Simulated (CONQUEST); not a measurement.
## BiTe: 7 runs along one coordinate

System: BiTe (Fm-3m, 4 atoms in the cell).
Method: Kohn-Sham DFT of a periodic cell, PBEsol, PseudoDojo NC PBEsol, no spin polarisation (CONQUEST 1.3).

The 7 runs differ only in the geometry, by an even scaling of the cell at fixed fractional positions. The structure derives from an entry of the Crystallography Open Database.

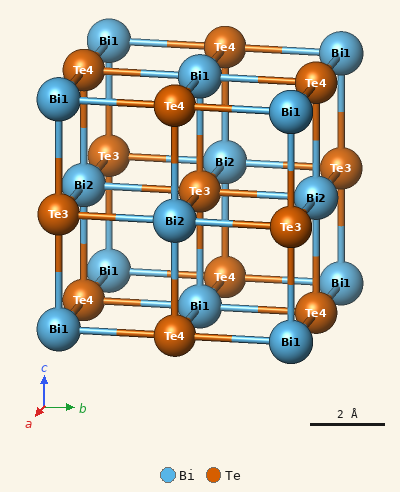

Figure 1. The structure of run 4 (ball-and-stick view of the cell 2 times as large as that of the calculation, set on its symmetry axes, seen slightly off an axis; atoms are numbered from 1 in the order of the input). An atom can appear more than once, as a periodic image.

## Input of run 4
```
IO.Title BiTe
IO.Coordinates coords.dat
IO.FractionalAtomicCoords T
IO.Iprint 2
IO.Iprint_init 1
General.NumberOfSpecies 2
General.PseudopotentialType hamann
AtomMove.TypeOfRun static
AtomMove.FullStress T
Grid.PointsAlongX 48
Grid.PointsAlongY 48
Grid.PointsAlongZ 64
DM.SolutionMethod diagon
Diag.MPMesh T
Diag.GammaCentred T
Diag.MPMeshX 6
Diag.MPMeshY 6
Diag.MPMeshZ 4
Diag.kT 0.00183747
minE.SCTolerance 1e-6
SC.MaxIters 100
IO.AtomChargeOutput T
%block ChemicalSpeciesLabel
1 208.980 Bi
2 127.600 Te
%endblock
```

Command:
```bash
OMP_NUM_THREADS=1 Conquest
```

Lattice vectors (Å) and fractional positions of run 4:
```
   4.574981    0.000000    0.000000
   0.000000    4.574981    0.000000
   0.000000    0.000000    6.470000
Bi  0.000000  0.000000  0.000000
Bi  0.500000  0.500000  0.500000
Te  0.000000  0.000000  0.500000
Te  0.500000  0.500000  0.000000
```

Run 5 has the same physical settings and fractional positions; its lattice vectors (Å) are:
```
   4.605280    0.000000    0.000000
   0.000000    4.605280    0.000000
   0.000000    0.000000    6.512849
```

## Results, with one run withheld

| run | volume per atom (Å³) | free energy per atom, from the lowest run given (meV) | pressure (GPa) |
| --- | --- | --- | --- |
| 1 | 31.824 | 8.99 | 2.23 |
| 2 | 32.501 | 2.03 | 1.11 |
| 3 | 33.178 | 0.00 | −0.16 |
| 4 | 33.855 | 2.91 | −1.24 |
| 5 | 34.532 | ? | ? |
| 6 | 35.209 | 19.75 | −2.71 |
| 7 | 35.886 | 32.79 | −3.44 |

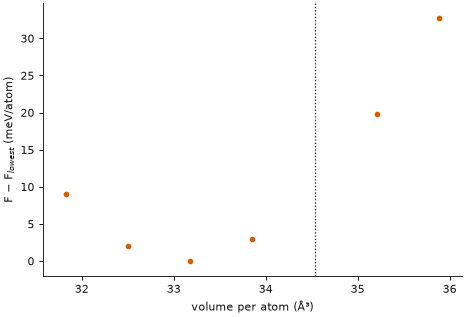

Figure 2. Free energy per atom of the runs given; the dotted line marks run 5.

Estimate the energy of run 5 from the others.

A cubic polynomial in V^(−2/3) (the Birch–Murnaghan form), fitted to the 6 runs given, misses them by at most 0.11 meV per atom. With x = V^(−2/3) − 0.09586 Å⁻², it reads F = 1.8362 − 3019.5 x + 1.2794e+06 x² + 1.4093e+07 x³ (meV per atom). At run 5 it gives 9.60 meV per atom, and the run itself gives 9.70. The slope of the fit gives a pressure −dF/dV of −2.01 GPa there, and the run prints −1.99 GPa. The fit has its minimum at 33.092 Å³ per atom, where V d²F/dV² gives 53.8 GPa: the bulk modulus at this level, since symmetry fixes the shape and the positions.

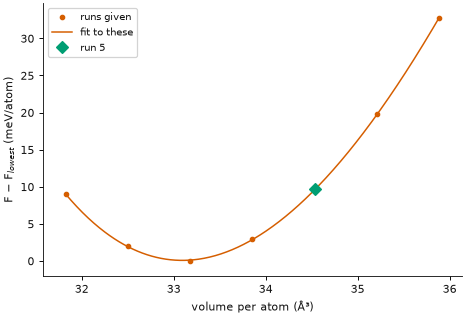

Figure 3. The fit and the withheld run.

## Some lines of the output (run 5)
```
[...]
          DFT Total Energy                 :      -373.179544188534919 Ha
          Free Energy (E-TS)               :      -373.185321827439680 Ha
          DFT Total Energy                 :      -373.183268176186516 Ha
          Free Energy (E-TS)               :      -373.184798557416400 Ha
          DFT Total Energy                 :      -373.183663606459163 Ha
          Free Energy (E-TS)               :      -373.184719285161350 Ha
          DFT Total Energy                 :      -373.183767539501275 Ha
          Free Energy (E-TS)               :      -373.184718720612466 Ha
          DFT Total Energy                 :      -373.183767802447335 Ha
          Free Energy (E-TS)               :      -373.184718719993157 Ha
          DFT Total Energy                 :      -373.183767913889710 Ha
      | Free Energy as E-TS      =      -373.184718719993157 Ha
      |* DFT total energy        =      -373.183767913889710 Ha
    force: Average pressure:     -1.99495808 GPa
```

Notes: Spin–orbit coupling is left out, which matters for Bi. With a small basis of atomic orbitals these values can differ much from converged plane-wave results.

Cost: 6 timed runs behind this (PBEsol equation of state) took 62 to 66 s of wall time each (median 64 s), on one thread of Intel Xeon Platinum 8259CL (Skylake/Cascade Lake). The hosts were shared with other jobs, which can slow a run.
